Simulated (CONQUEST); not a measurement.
**Energy of NbC along an even scaling of the cell**

System: NbC (Fm-3m, 4 atoms in the cell).
Method: Kohn-Sham DFT of a periodic cell, PBEsol, PseudoDojo NC PBEsol, no spin polarisation (CONQUEST 1.3).

The 7 runs differ only in the geometry, by an even scaling of the cell at fixed fractional positions. The structure derives from an entry of the Crystallography Open Database.

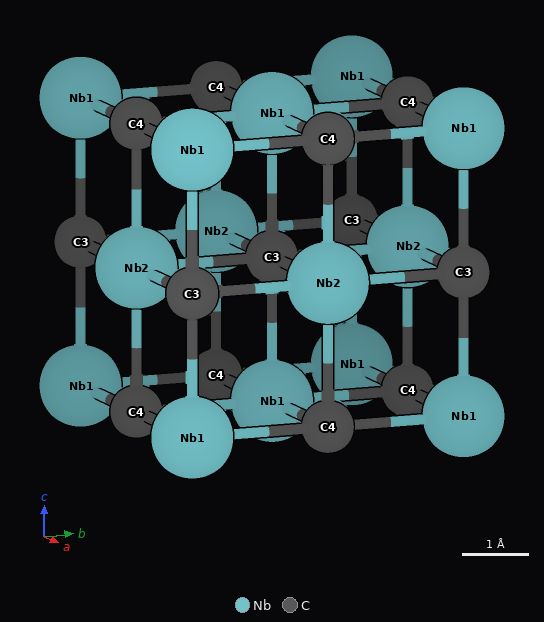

Figure 1. The structure of run 4 (ball-and-stick view of the cell 2 times as large as that of the calculation, set on its symmetry axes, seen slightly off an axis; atoms are numbered from 1 in the order of the input). An atom can appear more than once, as a periodic image.

### Input of run 4
```
IO.Title NbC
IO.Coordinates coords.dat
IO.FractionalAtomicCoords T
IO.Iprint 2
IO.Iprint_init 1
General.NumberOfSpecies 2
General.PseudopotentialType hamann
AtomMove.TypeOfRun static
AtomMove.FullStress T
Grid.PointsAlongX 32
Grid.PointsAlongY 32
Grid.PointsAlongZ 48
DM.SolutionMethod diagon
Diag.MPMesh T
Diag.GammaCentred T
Diag.MPMeshX 8
Diag.MPMeshY 8
Diag.MPMeshZ 6
Diag.kT 0.00183747
minE.SCTolerance 1e-6
SC.MaxIters 100
IO.AtomChargeOutput T
%block ChemicalSpeciesLabel
1 92.910 Nb
2 12.010 C
%endblock
```

Command:
```bash
OMP_NUM_THREADS=1 Conquest
```

Lattice vectors (Å) and fractional positions of run 4:
```
   3.160131    0.000000    0.000000
   0.000000    3.160131    0.000000
   0.000000    0.000000    4.469100
Nb  0.000000  0.000000  0.000000
Nb  0.500000  0.500000  0.500000
C   0.000000  0.000000  0.500000
C   0.500000  0.500000  0.000000
```

Run 6 has the same physical settings and fractional positions; its lattice vectors (Å) are:
```
   3.201716    0.000000    0.000000
   0.000000    3.201716    0.000000
   0.000000    0.000000    4.527911
```

### Results, with one run withheld

| run | volume per atom (Å³) | free energy per atom, from the lowest run given (meV) | pressure (GPa) |
| --- | --- | --- | --- |
| 1 | 10.488 | 42.49 | 22.24 |
| 2 | 10.711 | 16.62 | 14.20 |
| 3 | 10.934 | 3.44 | 5.28 |
| 4 | 11.158 | 0.00 | −0.56 |
| 5 | 11.381 | 4.80 | −6.84 |
| 6 | 11.604 | ? | ? |
| 7 | 11.827 | 38.75 | −17.62 |

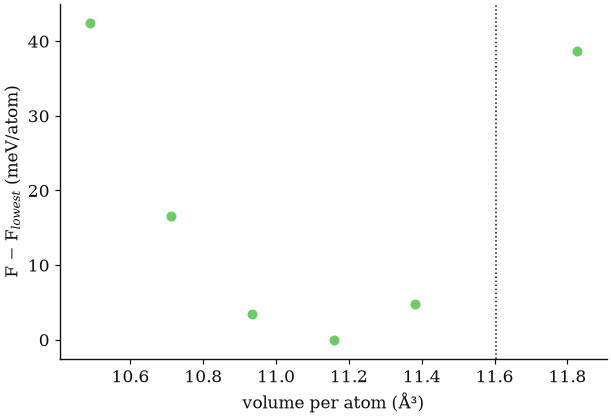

Figure 2. Free energy per atom of the runs given; the dotted line marks run 6.

Fit the runs given and predict run 6.

A cubic polynomial in V^(−2/3) (the Birch–Murnaghan form), fitted to the 6 runs given, misses them by at most 0.38 meV per atom. With x = V^(−2/3) − 0.20134 Å⁻², it reads F = −0.054328 + 929.61 x + 6.3862e+05 x² + 2.2518e+06 x³ (meV per atom). At run 6 it gives 18.45 meV per atom, and the run itself gives 18.35. The slope of the fit gives a pressure −dF/dV of −12.17 GPa there, and the run prints −12.02 GPa. The two needn't agree exactly: the fit is approximate, and the printed stress carries an error of its own. The fit has its minimum at 11.129 Å³ per atom, where V d²F/dV² gives 326 GPa: the bulk modulus at this level, since symmetry fixes the shape and the positions.

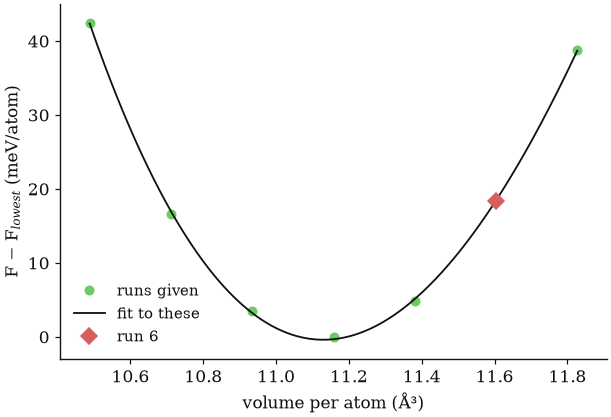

Figure 3. The fit and the withheld run.

### Some lines of the output (run 6)
```
[...]
          DFT Total Energy                 :      -136.542603953232344 Ha
          Free Energy (E-TS)               :      -136.563110937219761 Ha
          DFT Total Energy                 :      -136.561333777693989 Ha
          Free Energy (E-TS)               :      -136.562566646931742 Ha
          DFT Total Energy                 :      -136.562077644669046 Ha
          Free Energy (E-TS)               :      -136.562563780844698 Ha
          DFT Total Energy                 :      -136.562087637411253 Ha
          Free Energy (E-TS)               :      -136.562563571966223 Ha
          DFT Total Energy                 :      -136.562087694907348 Ha
          Free Energy (E-TS)               :      -136.562563685626145 Ha
          DFT Total Energy                 :      -136.562087717487145 Ha
      | Free Energy as E-TS      =      -136.562563685626145 Ha
      |* DFT total energy        =      -136.562087717487145 Ha
    force: Average pressure:    -12.02484943 GPa
```

Notes: With a small basis of atomic orbitals these values can differ much from converged plane-wave results.

Time and hardware: 7 timed runs behind this (PBEsol equation of state) took 2.4 to 3.2 min of wall time each (median 2.7 min), on one thread of Intel Xeon 6975P-C (Granite Rapids). The hosts were shared, so the times are rough.
